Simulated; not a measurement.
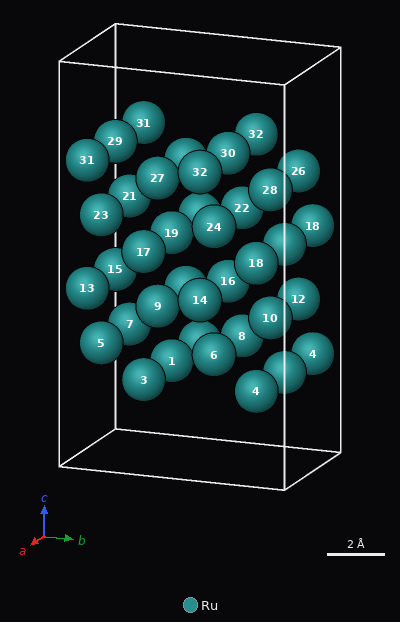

The starting structure (spheres-only view of the cell of the calculation, with the vacuum cut short, seen slightly off an axis; atoms are numbered from 1 in the order of the input). An atom can appear more than once, as a periodic image.

**Run report: Ru, geometry relaxation (part 1 of 3)**

Ru (slab, 32 atoms in the cell), computed with DFT PBE+D3(BJ), scalar-relativistic, plane waves, PAW, no spin polarisation.

The structure derives from an entry of the Crystallography Open Database. The input holds or restrains some coordinates. Figures and captions count atoms from 1; the log counts them from 0 in places.

Input file:
```yaml
crystal:
  lattice:
    - [5.3951895541, 0.0, 0.0]
    - [0.0, 8.5316359842, 0.0]
    - [0.0, 0.0, 24.7872853534]
  atoms:
    - { symbol: Ru, position: [0.5, 0.375, 0.3429177451] }
    - { symbol: Ru, position: [0.5, 0.875, 0.3429177451] }
    - { symbol: Ru, position: [0.0, 0.375, 0.3429177451] }
    - { symbol: Ru, position: [0.0, 0.875, 0.3429177451] }
    - { symbol: Ru, position: [0.75, 0.125, 0.3743341961] }
    - { symbol: Ru, position: [0.75, 0.625, 0.3743341961] }
    - { symbol: Ru, position: [0.25, 0.125, 0.3743341961] }
    - { symbol: Ru, position: [0.25, 0.625, 0.3743341961] }
    - { symbol: Ru, position: [0.75, 0.375, 0.437167098] }
    - { symbol: Ru, position: [0.75, 0.875, 0.437167098] }
    - { symbol: Ru, position: [0.25, 0.375, 0.437167098] }
    - { symbol: Ru, position: [0.25, 0.875, 0.437167098] }
    - { symbol: Ru, position: [0.0, 0.125, 0.468583549] }
    - { symbol: Ru, position: [0.0, 0.625, 0.468583549] }
    - { symbol: Ru, position: [0.5, 0.125, 0.468583549] }
    - { symbol: Ru, position: [0.5, 0.625, 0.468583549] }
    - { symbol: Ru, position: [0.0, 0.375, 0.531416451] }
    - { symbol: Ru, position: [0.0, 0.875, 0.531416451] }
    - { symbol: Ru, position: [0.5, 0.375, 0.531416451] }
    - { symbol: Ru, position: [0.5, 0.875, 0.531416451] }
    - { symbol: Ru, position: [0.25, 0.125, 0.562832902] }
    - { symbol: Ru, position: [0.25, 0.625, 0.562832902] }
    - { symbol: Ru, position: [0.75, 0.125, 0.562832902] }
    - { symbol: Ru, position: [0.75, 0.625, 0.562832902] }
    - { symbol: Ru, position: [0.25, 0.375, 0.6256658039] }
    - { symbol: Ru, position: [0.25, 0.875, 0.6256658039] }
    - { symbol: Ru, position: [0.75, 0.375, 0.6256658039] }
    - { symbol: Ru, position: [0.75, 0.875, 0.6256658039] }
    - { symbol: Ru, position: [0.5, 0.125, 0.6570822549] }
    - { symbol: Ru, position: [0.5, 0.625, 0.6570822549] }
    - { symbol: Ru, position: [0.0, 0.125, 0.6570822549] }
    - { symbol: Ru, position: [0.0, 0.625, 0.6570822549] }
basis:
  ecutwfc: 420
kpoints:
  mp_grid: { grid: [6, 4, 1] }
hamiltonian:
  xc: pbe
  dispersion: d3bj
scf:
  occupations: { method: gaussian, width: 0.1 }
output:
  forces: true
  eigenvalues: true
  write_density: true
  write_potential: true
  elf: true
  volumetric_format: npy
relax:
  adjacent_minimum: "off"
  f_tol: 0.03
  max_steps: 70
  constraints: [{ sites: [0, 1, 2, 3, 4, 5, 6, 7, 8, 9, 10, 11, 12, 13, 14, 15] }]
efield:
  axis: 3
  dipole_correction: true
```

Launched with:
```bash
dft run input.yaml --threads 8 --pin off --max-ram 22528MiB --backend cpu --events-out ev --progress --plain --runs-dir out
```

What the program printed:
```
Engine: dft, x86_64-unknown-linux-gnu
Pseudopotentials: kind: paw
Pseudopotential: Ru, paw, valence charge 16, recommended cutoff 420 eV (normal), Ru.paw
Functional definition: PBE
  parameter kappa = 0.804
  parameter beta = 0.06672455060314922
  exchange = pbe_x(kappa = kappa, mu = beta*pi^2/3)
  correlation = pbe_c(beta = beta)
Crystal: 32 atoms, lattice volume = 1140.954 Å³
Basis set: ecut = 420 eV, 22209 PW (Γ), exchange–correlation on 80×120×360 points (8 copies of the dense FFT grid, shifted against one another)
Bands: 308, of which v1, the nominal top of the filled ones, is band 256 counted from 1 (255 counted from 0)
Symmetry: 16 space group operations
k-points: 12 of 24
Non-local potential: Ru, projectors of the file, l = 0: 3, l = 1: 2, l = 2: 2, l = 3: 1
PAW form: soft (Blöchl's): semilocal exchange-correlation on the pseudo side does not see the compensation charge
PAW one-centre angular grid: Ru, 590 points (default); XC on 64 Gauss nodes
Initial density: superposition of atomic densities (neutral atoms: chi_scale 0, normalization atom), corrected by the library's trained network
Initial wavefunctions: pseudopotential atomic-orbital guess
Functional: x = pbe(κ = 0.804, μ = 0.2195149727645171), c = pbe(β = 0.06672455060314922)
SCF iter   1: F=—  HF=-188115.661003 eV  |F-HF|=—  |Δ(HF+E_count)|=         —  Δρ=7.41e-3  dr2=2.11e-1  ethr=1.77e-3  p=0.000 e·Å  D=2.96e-13 V/Å  ΔV_dip=-0.00 eV  dr2_dipole=1.64e-6  V_vac-E_F(+/−)=4.53/4.53 eV  ⟨swp⟩=7.2  Hψ=14641  notcnv=0  defer=9
efield: sawtooth ramp at fractional position 0.9500 (placed from the atoms, in the widest stretch of the axis that holds none; the zero of the levels goes with the place), width 0.1000; the density the first Hamiltonian is built on has a dipole p = 0.000 e·Å; the dipole correction subtracts the counter field D = 2.96e-13 V/Å, which shifts the + side's vacuum level by -0.00 eV against the − side's; the planar-averaged density in the ramp window peaks in size at 1.6e-5 e/Å³
preconditioner: auto → LDOS  [metal: Δε(μ)=0.016 eV  Ē_g=4.361 eV  σ=0.100 eV  W_gap=0.09  n_scr=244 (ndim 8)  ℏωp=17.6 eV  f_vac=0.560  D(μ)=45.41/eV (n_scr^D=382)  β→1.0]
SCF iter   2: F=—  HF=-188115.699972 eV  |F-HF|=—  |Δ(HF+E_count)|=   3.90e-2  Δρ=3.20e-3  dr2=1.71e-1  ethr=4.12e-5  p=-0.000 e·Å  D=-5.36e-6 V/Å  ΔV_dip=0.00 eV  dr2_dipole=1.73e-6  V_vac-E_F(+/−)=4.70/4.70 eV  ⟨swp⟩=3.7  Hψ=9997  notcnv=0  defer=23
SCF iter   3: F=—  HF=-188115.679665 eV  |F-HF|=—  |Δ(HF+E_count)|=   2.03e-2  Δρ=8.27e-4  dr2=8.23e-3  ethr=3.35e-5  p=-0.000 e·Å  D=-2.70e-6 V/Å  ΔV_dip=0.00 eV  dr2_dipole=3.14e-7  V_vac-E_F(+/−)=4.72/4.72 eV  ⟨swp⟩=2.0  Hψ=4825  notcnv=0  defer=23
SCF iter   4: F=—  HF=-188115.677838 eV  |F-HF|=—  |Δ(HF+E_count)|=   1.83e-3  Δρ=3.60e-4  dr2=3.85e-3  ethr=1.61e-6  p=-0.000 e·Å  D=-1.38e-6 V/Å  ΔV_dip=0.00 eV  dr2_dipole=5.31e-9  V_vac-E_F(+/−)=4.74/4.74 eV  ⟨swp⟩=3.1  Hψ=6522  notcnv=0  defer=22
SCF iter   5: F=—  HF=-188115.677411 eV  |F-HF|=—  |Δ(HF+E_count)|=   4.28e-4  Δρ=1.71e-4  dr2=9.11e-4  ethr=7.52e-7  p=-0.000 e·Å  D=-9.11e-7 V/Å  ΔV_dip=0.00 eV  dr2_dipole=5.39e-10  V_vac-E_F(+/−)=4.75/4.75 eV  ⟨swp⟩=2.0  Hψ=4937  notcnv=0  defer=21
SCF iter   6: F=—  HF=-188115.677390 eV  |F-HF|=—  |Δ(HF+E_count)|=   2.01e-5  Δρ=4.48e-5  dr2=6.41e-5  ethr=1.78e-7  p=-0.000 e·Å  D=-4.04e-7 V/Å  ΔV_dip=0.00 eV  dr2_dipole=9.22e-10  V_vac-E_F(+/−)=4.76/4.76 eV  ⟨swp⟩=2.2  Hψ=4430  notcnv=0  defer=21
SCF iter   7: F=-188115.677391 eV  HF=-188115.677391 eV  |F-HF|=3.27e-7  |Δ(HF+E_count)|=   6.87e-7  Δρ=1.24e-5  dr2=3.63e-6  ethr=4.39e-9  p=-0.000 e·Å  D=-1.55e-7 V/Å  ΔV_dip=0.00 eV  dr2_dipole=8.07e-10  V_vac-E_F(+/−)=4.76/4.76 eV  ⟨swp⟩=20.6  Hψ=41505  notcnv=0
SCF 1 converged in 7 iterations: F = -188115.677391 eV  dr2 = 3.63e-6
  greatest PAW one-centre occupation: 0.998 electrons in one spin orbital (limit 2), on the Ru atom at site 3 (counted from 0), in its partial waves of l = 0
relax step   1: F+E_penalty+E_count = -188115.67739083 eV  Δ(F+E_penalty+E_count) = +0.000e0 eV  max|allowed force component| = 8.069e-1 eV/Å  Δτ_max = 0.0000 Å  (7 SCF iters, dr2 threshold 2.25e-5 eV, accepted)
Initial density: handed on by an earlier stage of this run
Initial wavefunctions: those handed on with the density
iter 1 solved again at ethr=2.32e-4 eV; its pass at ethr=3.10e-3 eV (dr2=1.19e0 eV) is discarded
SCF iter   1: F=—  HF=-188115.907746 eV  |F-HF|=—  |Δ(HF+E_count)|=         —  Δρ=7.62e-3  dr2=1.34e0  ethr=2.32e-4  p=-0.000 e·Å  D=-5.49e-7 V/Å  ΔV_dip=0.00 eV  dr2_dipole=1.53e-1  V_vac-E_F(+/−)=4.77/4.77 eV  ⟨swp⟩=2.0  Hψ=11411  notcnv=0  defer=339
efield: sawtooth ramp at fractional position 0.9500 (handed on by an earlier solve), width 0.1000; the density the first Hamiltonian is built on has a dipole p = -0.000 e·Å; the dipole correction subtracts the counter field D = -5.49e-7 V/Å, which shifts the + side's vacuum level by +0.00 eV against the − side's; the planar-averaged density in the ramp window peaks in size at 1.5e-6 e/Å³
preconditioner: auto → LDOS  [metal: Δε(μ)=0.044 eV  Ē_g=4.423 eV  σ=0.100 eV  W_gap=0.24  n_scr=244 (ndim 8)  ℏωp=17.6 eV  f_vac=0.563  D(μ)=39.06/eV (n_scr^D=284)  β→1.0]
SCF iter   2: F=—  HF=-188115.857096 eV  |F-HF|=—  |Δ(HF+E_count)|=   5.07e-2  Δρ=4.33e-3  dr2=5.13e-1  ethr=2.32e-4  p=-0.005 e·Å  D=-7.87e-4 V/Å  ΔV_dip=0.02 eV  dr2_dipole=1.43e-1  V_vac-E_F(+/−)=4.78/4.76 eV  ⟨swp⟩=2.6  Hψ=5276  notcnv=0  defer=339
SCF iter   3: F=—  HF=-188115.828311 eV  |F-HF|=—  |Δ(HF+E_count)|=   2.88e-2  Δρ=1.45e-3  dr2=4.19e-2  ethr=1.00e-4  p=-0.005 e·Å  D=-7.82e-4 V/Å  ΔV_dip=0.02 eV  dr2_dipole=2.91e-4  V_vac-E_F(+/−)=4.78/4.76 eV  ⟨swp⟩=2.2  Hψ=5173  notcnv=0  defer=339
SCF iter   4: F=—  HF=-188115.822541 eV  |F-HF|=—  |Δ(HF+E_count)|=   5.77e-3  Δρ=4.51e-4  dr2=5.86e-3  ethr=8.18e-6  p=-0.006 e·Å  D=-1.02e-3 V/Å  ΔV_dip=0.03 eV  dr2_dipole=3.12e-4  V_vac-E_F(+/−)=4.78/4.76 eV  ⟨swp⟩=3.0  Hψ=6827  notcnv=0  defer=339
SCF iter   5: F=—  HF=-188115.819839 eV  |F-HF|=—  |Δ(HF+E_count)|=   2.70e-3  Δρ=1.89e-4  dr2=1.21e-3  ethr=1.15e-6  p=-0.007 e·Å  D=-1.08e-3 V/Å  ΔV_dip=0.03 eV  dr2_dipole=2.72e-4  V_vac-E_F(+/−)=4.78/4.76 eV  ⟨swp⟩=2.1  Hψ=5392  notcnv=0  defer=338
SCF iter   6: F=—  HF=-188115.819856 eV  |F-HF|=—  |Δ(HF+E_count)|=   1.72e-5  Δρ=5.22e-5  dr2=5.39e-5  ethr=2.35e-7  p=-0.007 e·Å  D=-1.07e-3 V/Å  ΔV_dip=0.03 eV  dr2_dipole=4.30e-6  V_vac-E_F(+/−)=4.78/4.76 eV  ⟨swp⟩=2.0  Hψ=4937  notcnv=0  defer=338
SCF iter   7: F=-188115.819890 eV  HF=-188115.819883 eV  |F-HF|=7.04e-6  |Δ(HF+E_count)|=   2.69e-5  Δρ=1.73e-5  dr2=4.06e-6  ethr=7.95e-9  p=-0.007 e·Å  D=-1.05e-3 V/Å  ΔV_dip=0.03 eV  dr2_dipole=2.54e-7  V_vac-E_F(+/−)=4.78/4.76 eV  ⟨swp⟩=22.7  Hψ=40012  notcnv=0
SCF 2 converged in 7 iterations: F = -188115.819890 eV  dr2 = 4.06e-6
  Residual-converged pass: ⟨swp⟩=1.0  Hψ=3744  notcnv=0  max |occ|·‖R‖ = 7.0e-9 eV (tolerance 1.0e-8 eV)  dr2=4.06e-6  dr2_onsite=6.82e-8  max |Δocc| = 1.6e-10
  greatest PAW one-centre occupation: 0.998 electrons in one spin orbital (limit 2), on the Ru atom at site 31 (counted from 0), in its partial waves of l = 0
relax step   2: F+E_penalty+E_count = -188115.81988986 eV  Δ(F+E_penalty+E_count) = -1.425e-1 eV  max|allowed force component| = 4.749e-1 eV/Å  Δτ_max = 0.1305 Å  (7 SCF iters, dr2 threshold 4.07e-5 eV, accepted)
SCF iter   1: F=—  HF=-188115.891781 eV  |F-HF|=—  |Δ(HF+E_count)|=         —  Δρ=3.33e-3  dr2=2.75e-1  ethr=5.62e-4  p=-0.007 e·Å  D=-1.05e-3 V/Å  ΔV_dip=0.03 eV  dr2_dipole=1.10e-3  V_vac-E_F(+/−)=4.78/4.75 eV  ⟨swp⟩=2.5  Hψ=5930  notcnv=0  defer=318
efield: sawtooth ramp at fractional position 0.9500 (handed on by an earlier solve), width 0.1000; the density the first Hamiltonian is built on has a dipole p = -0.007 e·Å; the dipole correction subtracts the counter field D = -1.05e-3 V/Å, which shifts the + side's vacuum level by +0.03 eV against the − side's; the planar-averaged density in the ramp window peaks in size at 9.4e-7 e/Å³
preconditioner: auto → LDOS  [metal: Δε(μ)=0.020 eV  Ē_g=4.388 eV  σ=0.100 eV  W_gap=0.11  n_scr=244 (ndim 8)  ℏωp=17.6 eV  f_vac=0.562  D(μ)=41.16/eV (n_scr^D=326)  β→1.0]
SCF iter   2: F=—  HF=-188115.877535 eV  |F-HF|=—  |Δ(HF+E_count)|=   1.42e-2  Δρ=1.71e-3  dr2=4.25e-2  ethr=5.36e-5  p=-0.000 e·Å  D=-1.56e-5 V/Å  ΔV_dip=0.00 eV  dr2_dipole=3.45e-3  V_vac-E_F(+/−)=4.76/4.76 eV  ⟨swp⟩=2.0  Hψ=5783  notcnv=0  defer=328
SCF iter   3: F=—  HF=-188115.874296 eV  |F-HF|=—  |Δ(HF+E_count)|=   3.24e-3  Δρ=7.19e-4  dr2=1.06e-2  ethr=8.30e-6  p=-0.003 e·Å  D=-4.30e-4 V/Å  ΔV_dip=0.01 eV  dr2_dipole=1.10e-3  V_vac-E_F(+/−)=4.77/4.76 eV  ⟨swp⟩=2.7  Hψ=6535  notcnv=0  defer=328
SCF iter   4: F=—  HF=-188115.871253 eV  |F-HF|=—  |Δ(HF+E_count)|=   3.04e-3  Δρ=1.82e-4  dr2=6.54e-4  ethr=2.08e-6  p=-0.002 e·Å  D=-2.68e-4 V/Å  ΔV_dip=0.01 eV  dr2_dipole=3.73e-5  V_vac-E_F(+/−)=4.77/4.76 eV  ⟨swp⟩=2.8  Hψ=5447  notcnv=0  defer=324
SCF iter   5: F=—  HF=-188115.871251 eV  |F-HF|=—  |Δ(HF+E_count)|=   1.89e-6  Δρ=5.89e-5  dr2=8.28e-5  ethr=1.28e-7  p=-0.001 e·Å  D=-1.94e-4 V/Å  ΔV_dip=0.00 eV  dr2_dipole=4.17e-9  V_vac-E_F(+/−)=4.76/4.76 eV  ⟨swp⟩=2.5  Hψ=5610  notcnv=0  defer=322
SCF iter   6: F=-188115.871301 eV  HF=-188115.871294 eV  |F-HF|=6.30e-6  |Δ(HF+E_count)|=   4.31e-5  Δρ=2.17e-5  dr2=6.76e-6  ethr=2.75e-9  p=-0.001 e·Å  D=-1.59e-4 V/Å  ΔV_dip=0.00 eV  dr2_dipole=3.31e-8  V_vac-E_F(+/−)=4.76/4.76 eV  ⟨swp⟩=22.4  Hψ=42901  notcnv=0
SCF 3 converged in 6 iterations: F = -188115.871301 eV  dr2 = 6.76e-6
relax step   3: F+E_penalty+E_count = -188115.87130054 eV  Δ(F+E_penalty+E_count) = -5.141e-2 eV  max|allowed force component| = 2.801e-2 eV/Å  Δτ_max = 0.0593 Å  (6 SCF iters, dr2 threshold 1.41e-5 eV, accepted)
iter 1 solved again at ethr=1.32e-9 eV; its pass at ethr=3.10e-3 eV (dr2=6.76e-6 eV) is discarded
SCF iter   1: F=—  HF=-188115.871907 eV  |F-HF|=—  |Δ(HF+E_count)|=         —  Δρ=2.17e-5  dr2=6.77e-6  ethr=1.32e-9  p=-0.001 e·Å  D=-1.59e-4 V/Å  ΔV_dip=0.00 eV  dr2_dipole=4.07e-8  V_vac-E_F(+/−)=4.76/4.76 eV  ⟨swp⟩=1.0  Hψ=8616  notcnv=0
efield: sawtooth ramp at fractional position 0.9500 (handed on by an earlier solve), width 0.1000; the density the first Hamiltonian is built on has a dipole p = -0.001 e·Å; the dipole correction subtracts the counter field D = -1.59e-4 V/Å, which shifts the + side's vacuum level by +0.00 eV against the − side's; the planar-averaged density in the ramp window peaks in size at 8.8e-7 e/Å³
preconditioner: auto → LDOS  [metal: Δε(μ)=0.026 eV  Ē_g=4.387 eV  σ=0.100 eV  W_gap=0.15  n_scr=244 (ndim 8)  ℏωp=17.6 eV  f_vac=0.562  D(μ)=41.18/eV (n_scr^D=326)  β→1.0]
SCF iter   2: F=—  HF=-188115.871304 eV  |F-HF|=—  |Δ(HF+E_count)|=   6.03e-4  Δρ=1.10e-5  dr2=3.34e-6  ethr=1.32e-9  p=-0.001 e·Å  D=-1.30e-4 V/Å  ΔV_dip=0.00 eV  dr2_dipole=3.51e-7  V_vac-E_F(+/−)=4.76/4.76 eV  ⟨swp⟩=2.2  Hψ=4978  notcnv=0
SCF iter   3: F=—  HF=-188115.871305 eV  |F-HF|=—  |Δ(HF+E_count)|=   7.73e-7  Δρ=7.56e-6  dr2=1.28e-6  ethr=6.53e-10  p=-0.001 e·Å  D=-1.25e-4 V/Å  ΔV_dip=0.00 eV  dr2_dipole=1.02e-9  V_vac-E_F(+/−)=4.76/4.76 eV  ⟨swp⟩=2.7  Hψ=5592  notcnv=0
SCF iter   4: F=—  HF=-188115.871305 eV  |F-HF|=—  |Δ(HF+E_count)|=   9.05e-8  Δρ=3.01e-6  dr2=1.46e-7  ethr=2.49e-10  p=-0.001 e·Å  D=-1.21e-4 V/Å  ΔV_dip=0.00 eV  dr2_dipole=1.01e-8  V_vac-E_F(+/−)=4.76/4.76 eV  ⟨swp⟩=3.2  Hψ=6854  notcnv=0
SCF iter   5: F=-188115.871305 eV  HF=-188115.871305 eV  |F-HF|=2.31e-8  |Δ(HF+E_count)|=   9.65e-8  Δρ=6.16e-7  dr2=5.39e-9  ethr=1.95e-11  p=-0.001 e·Å  D=-1.17e-4 V/Å  ΔV_dip=0.00 eV  dr2_dipole=2.83e-10  V_vac-E_F(+/−)=4.76/4.76 eV  ⟨swp⟩=12.8  Hψ=28078  notcnv=0
SCF 4 converged in 5 iterations: F = -188115.871305 eV  dr2 = 5.39e-9
relax step   4: F+E_penalty+E_count = -188115.87130488 eV  Δ(F+E_penalty+E_count) = -4.341e-6 eV  max|allowed force component| = 2.810e-2 eV/Å  Δτ_max = 0.0000 Å  (5 SCF iters, accepted)
```

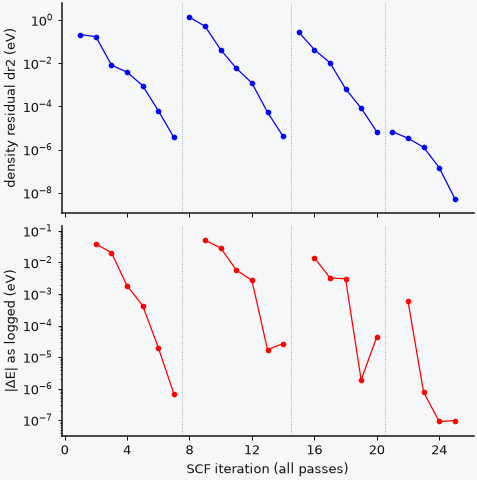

Convergence of the self-consistent field: density residual dr2 and size of the energy change against the SCF iteration. The dotted lines part the SCF passes of the relaxation: geometry steps, rejected trials and re-solves on a re-selected basis. The passes take 7, 7, 6 and 5 iterations.

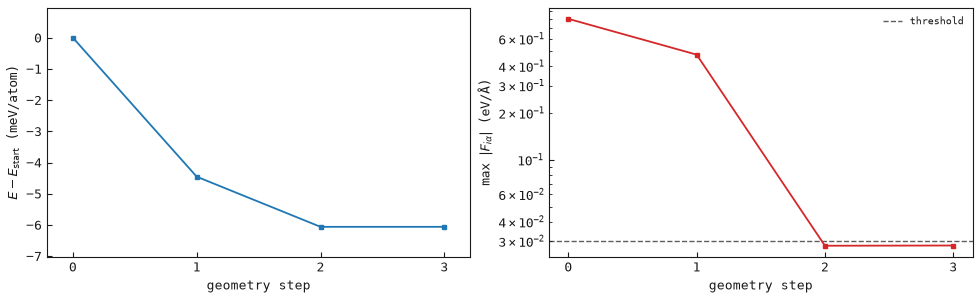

Progress of the restrained relaxation, step by step (the first geometry is step 0 here and step 1 in the log).

A run of the PBE+D3(BJ) relaxation behind this (32 atoms in its input) needed 4.5 min of wall time on 8 threads of Intel Xeon Platinum 8259CL (Skylake/Cascade Lake), with a peak memory of 12 GiB. The host was shared with other jobs. The program was a development build.
